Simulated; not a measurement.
**Run report: WTe2, single-point calculation**

System: WTe2 (P-6m2, 3 atoms in the cell).
Method: DFT PBE, scalar-relativistic, plane waves, norm-conserving potentials, no spin polarisation.

The structure derives from a Materials Project entry. It belongs to a series of runs on one base structure; here: input drawn at random. Figures and captions count atoms from 1; the log counts them from 0 in places.

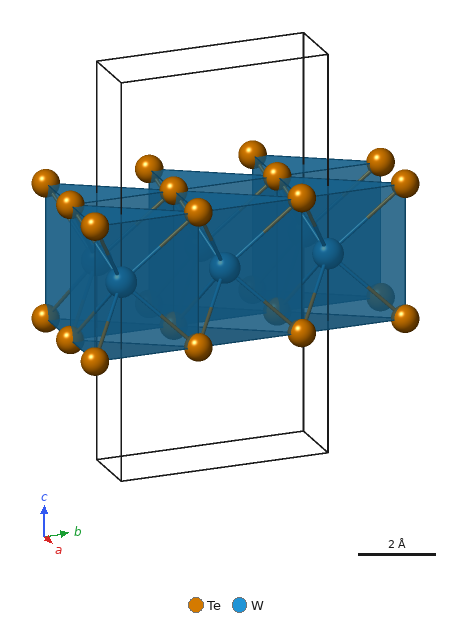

*The structure as given in the input (polyhedral view of the 1 × 2 repeat of the cell, with the vacuum cut short, seen slightly off an axis; polyhedra are completed across the faces of the cell).*

### Input
```yaml
crystal:
  lattice:
    - [3.560595159, 0.0, 0.0]
    - [-1.7802975795, 3.0835658603, 0.0]
    - [0.0, 0.0, 17.38239018]
  atoms:
    - { symbol: Te, position: [0.3333333333, 0.6666666667, 0.89683313] }
    - { symbol: Te, position: [0.3333333333, 0.6666666667, 0.10316687] }
    - { symbol: W, position: [0.0, 0.0, 0.0] }
basis:
  ecutwfc: "14 Ha"
kpoints:
  mp_grid: { grid: [6, 6, 1] }
hamiltonian:
  xc: pbe
  pseudopotentials: { kind: nc }
scf:
  occupations: { method: gaussian, width: 0.1 }
output:
  forces: true
  stress: true
  eigenvalues: true
```

Launched with:
```bash
dft run input.yaml --threads 1 --pin off --max-ram 1331MiB --backend cpu --events-out ev --progress --plain --runs-dir out
```

### What the program printed
```
Warning: basis.ecutwfc = 380.959407443832 eV is below the records' recommended 1120 eV, and the density's cutoff is lower with it unless basis.ecutrho_ratio is high enough to keep the records' density cutoff: compare with a run at a higher cutoff
Engine: dft, x86_64-unknown-linux-gnu
Pseudopotentials: kind: nc
Pseudopotential: Te, nc, valence charge 16, recommended cutoff 1120 eV (normal), Te.nc.paw
Pseudopotential: W, nc, valence charge 14, recommended cutoff 1006.821291 eV (normal), W.nc.paw (PseudoDojo's, or run here from an input of PseudoDojo's: the run reads no file of this project's for it)
Functional definition: PBE
  parameter kappa = 0.804
  parameter beta = 0.06672455060314922
  exchange = pbe_x(kappa = kappa, mu = beta*pi^2/3)
  correlation = pbe_c(beta = beta)
Crystal: 3 atoms, lattice volume = 190.847 Å³
Basis set: ecut = 380.959407443832 eV, 3223 PW (Γ), exchange–correlation on 48×48×240 points (8 copies of the dense FFT grid, shifted against one another)
Bands: 28, of which v1, the nominal top of the filled ones, is band 23 counted from 1 (22 counted from 0)
Symmetry: 12 space group operations
Space group: P-6m2 (ITA 187), of the structure as read, at distance tolerance 5.8e-5 Å
k-points: 7 of 36 (time reversal used)
Non-local potential: Te, projectors of the file, l = 0: 3, l = 1: 3, l = 2: 2, l = 3: 2
Non-local potential: W, projectors of the file, l = 0: 2, l = 1: 2, l = 2: 2, l = 3: 2
Initial density: superposition of atomic densities (neutral atoms: chi_scale 0, normalization atom)
Initial wavefunctions: pseudopotential atomic-orbital guess
Functional: x = pbe(κ = 0.804, μ = 0.2195149727645171), c = pbe(β = 0.06672455060314922)
SCF iter   1: F=—  HF=-7688.349748 eV  |F-HF|=—  |Δ(HF+E_count)|=         —  Δρ=3.83e-1  dr2=9.18e1  ethr=3.10e-3  ⟨swp⟩=16.9  Hψ=1717  notcnv=0
preconditioner: auto → Resta (q_TF=auto, 2.152 Å⁻¹)  ε∞=2.0  [insulator: Δε(μ)=0.627 eV  Ē_g=16.840 eV  σ=0.100 eV  W_gap=1.00  n_scr=28 (ndim 8)  ℏωp=16.6 eV  f_vac=0.561  D(μ)=0.00/eV (n_scr^D=0)  ε∞_Penn≈2.0  vacuum switching on, ρ_ref=2.1e-2 e/Å³]
SCF iter   2: F=—  HF=-7647.232780 eV  |F-HF|=—  |Δ(HF+E_count)|=    4.11e1  Δρ=1.73e-1  dr2=2.31e1  ethr=3.10e-3  ⟨swp⟩=6.0  Hψ=650  notcnv=0  defer=6
SCF iter   3: F=—  HF=-7643.454740 eV  |F-HF|=—  |Δ(HF+E_count)|=    3.78e0  Δρ=9.80e-2  dr2=3.95e1  ethr=3.10e-3  ⟨swp⟩=6.9  Hψ=673  notcnv=0  defer=6
SCF iter   4: F=—  HF=-7638.650001 eV  |F-HF|=—  |Δ(HF+E_count)|=    4.80e0  Δρ=2.51e-2  dr2=8.00e-1  ethr=3.10e-3  ⟨swp⟩=5.7  Hψ=606  notcnv=0  defer=4
SCF iter   5: F=—  HF=-7638.483426 eV  |F-HF|=—  |Δ(HF+E_count)|=   1.67e-1  Δρ=6.49e-3  dr2=1.18e-1  ethr=1.74e-3  ⟨swp⟩=4.0  Hψ=401  notcnv=0  defer=7
SCF iter   6: F=—  HF=-7638.464624 eV  |F-HF|=—  |Δ(HF+E_count)|=   1.88e-2  Δρ=2.73e-3  dr2=2.29e-2  ethr=2.57e-4  ⟨swp⟩=3.0  Hψ=328  notcnv=0
automatic band count: iteration 6 solves 27 bands in place of 28: the levels show a gap, and the empty bands left out lie too high to hold charge; the band table lists the bands solved (type scf.n_extra_bands for more)
SCF iter   7: F=—  HF=-7638.461347 eV  |F-HF|=—  |Δ(HF+E_count)|=   3.28e-3  Δρ=6.76e-4  dr2=1.06e-3  ethr=4.98e-5  ⟨swp⟩=2.9  Hψ=275  notcnv=0
SCF iter   8: F=—  HF=-7638.461009 eV  |F-HF|=—  |Δ(HF+E_count)|=   3.38e-4  Δρ=1.33e-4  dr2=1.16e-4  ethr=2.30e-6  ⟨swp⟩=3.3  Hψ=346  notcnv=0
SCF iter   9: F=—  HF=-7638.460995 eV  |F-HF|=—  |Δ(HF+E_count)|=   1.35e-5  Δρ=1.88e-5  dr2=9.10e-7  ethr=2.51e-7  ⟨swp⟩=2.7  Hψ=247  notcnv=0
SCF iter  10: F=—  HF=-7638.460750 eV  |F-HF|=—  |Δ(HF+E_count)|=   2.45e-4  Δρ=3.83e-6  dr2=4.74e-8  ethr=2.17e-10  ⟨swp⟩=15.1  Hψ=1452  notcnv=0
SCF iter  11: F=-7638.460750 eV  HF=-7638.460750 eV  |F-HF|=2.75e-10  |Δ(HF+E_count)|=   5.97e-9  Δρ=6.12e-7  dr2=3.98e-10  ethr=1.03e-10  ⟨swp⟩=5.3  Hψ=779  notcnv=0
SCF 1 converged in 11 iterations: F = -7638.460750 eV  dr2 = 3.98e-10
```

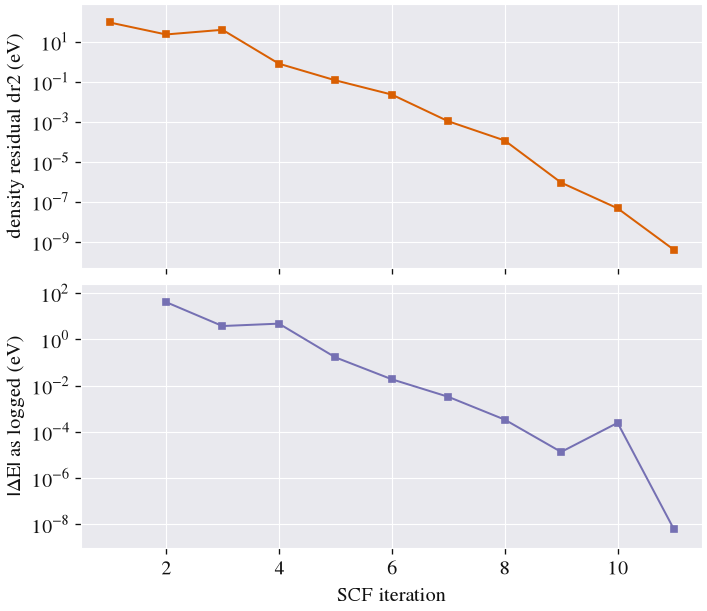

*Convergence of the self-consistent field: density residual dr2 and size of the energy change against the SCF iteration.*

The residual falls almost steadily, with no more than small rises.

```
SCF converged after 11 iterations
Free energy (F): -7638.460750 eV
Harris-Foulkes:  -7638.460750 eV  (|F-HF|=2.75e-10)
Internal energy: -7638.460750 eV  (E = F + TS)
E sigma→0 (E₀):  -7638.460750 eV
Fermi energy:    2.719426 eV
--- Per-component energies (eV) ---
  E_band       = -1006.855324
  E_kinetic    = 3432.738562
  E_local      = -28506.364574  (includes V_loc(G=0)·N_el)
  E_nonlocal   = -880.110197
  E_hartree    = 13021.019385
  E_xc         = -1861.970707
  E_vxc        = -1095.157178  (∫ρ·V_xc dr)
  E_ewald      = 7156.226781
  E_smearing   = -0.000000  (= −TS)
  E_closure    = 0.000000  (closes the sum)
  Σ components = -7638.460750   (vs F -7638.460750, Δ=0.00e0)
--- Forces (eV/Å), atoms counted from 1 ---
  atom   1  Te    -0.00000000    -0.00000000    -0.11827722
  atom   2  Te     0.00000000    -0.00000000     0.11827722
  atom   3  W     -0.00000000    -0.00000000    -0.00000000
  max |Σ_I F_I| component: 7.63e-16 eV/Å
--- Stress (GPa, compression-positive) ---
       -1.815528      -0.000000      -0.000000
       -0.000000      -1.815528       0.000000
       -0.000000       0.000000       0.372462
  P = ⅓ Tr σ = -1.0862 GPa (-10.862 kbar)
--- Band table (eV; the first three rows and the last of 7) ---
  k-point 0: bands = ["-71.3992", "-35.9540", "-35.9188", "-35.9188", "-30.3500", "-30.3500", "-30.1481", "-30.1476", "-30.1476", "-30.0679", "-29.8109", "-29.8109", "-29.3101", "-29.3101", "-12.5295", "-11.6608", "-3.4959", "0.2835", "0.3439", "0.3439", "1.2714", "1.2714", "1.7958", "5.1359", "5.1359", "5.4419", "5.4419"]
  k-point 1: bands = ["-71.4095", "-35.9516", "-35.9489", "-35.9284", "-30.6196", "-30.4283", "-30.3156", "-30.2558", "-30.2294", "-30.1604", "-29.9770", "-29.9142", "-29.8739", "-29.5673", "-12.2147", "-11.4614", "-3.0375", "-0.7196", "-0.3224", "0.6231", "0.7807", "1.1114", "1.6301", "4.0508", "4.2646", "4.8253", "5.5346"]
  k-point 2: bands = ["-71.3876", "-35.9862", "-35.9473", "-35.9432", "-30.5797", "-30.5235", "-30.2148", "-29.9595", "-29.8642", "-29.8628", "-29.7538", "-29.6956", "-29.2919", "-28.9975", "-11.4487", "-10.9938", "-2.7137", "-1.9061", "-1.6779", "0.0089", "0.4659", "1.1379", "1.2320", "3.9006", "4.0693", "4.8676", "6.0136"]
  k-point 6: bands = ["-71.3607", "-35.9836", "-35.9762", "-35.9389", "-30.1535", "-30.1395", "-29.8041", "-29.7199", "-29.6808", "-29.3927", "-29.0640", "-29.0449", "-29.0368", "-29.0049", "-10.7483", "-10.5702", "-2.6050", "-2.4178", "-1.7237", "-1.1811", "-0.8142", "0.1514", "2.1862", "3.2527", "4.6552", "4.9776", "6.2498"]
```

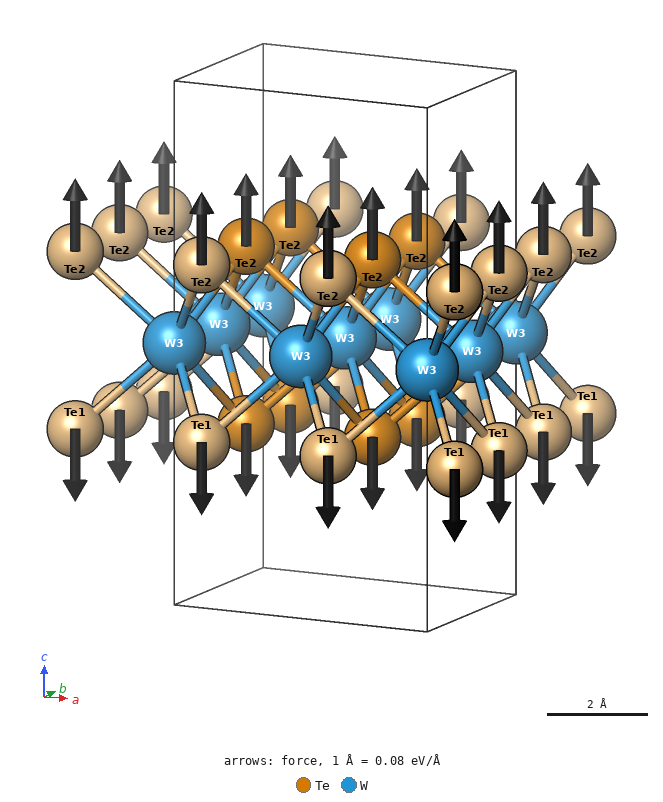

*Forces on the atoms as black arrows (ball-and-stick view of the 2 × 2 repeat of the cell, with the vacuum cut short, seen slightly off an axis; neighbours outside the cell are drawn fainter; atoms are numbered from 1 in the order of the input).*

The largest act on Te1, Te2 (0.12 eV/Å). The geometry is not a stationary point of this energy.

### Results in brief

| quantity | value |
| --- | --- |
| outcome | converged |
| space group (tolerance 0.01 Å) | P-6m2 (187) |
| electrons treated | 46 |
| free energy | −7638.4608 eV |
| Fermi energy | 2.719 eV |
| gap on the k-point mesh | 1.07 eV |
| pressure | −1.09 GPa |
| largest force (length of the vector) | 0.118 eV/Å |
| hardware | 1 thread of an x86-64 CPU, shared host |
| wall time | 8.7 s |
| peak memory | 0.31 GiB |

### Notes

Warnings of the run: the cutoff is below the recommended one. Spin–orbit coupling is left out, which matters for W.
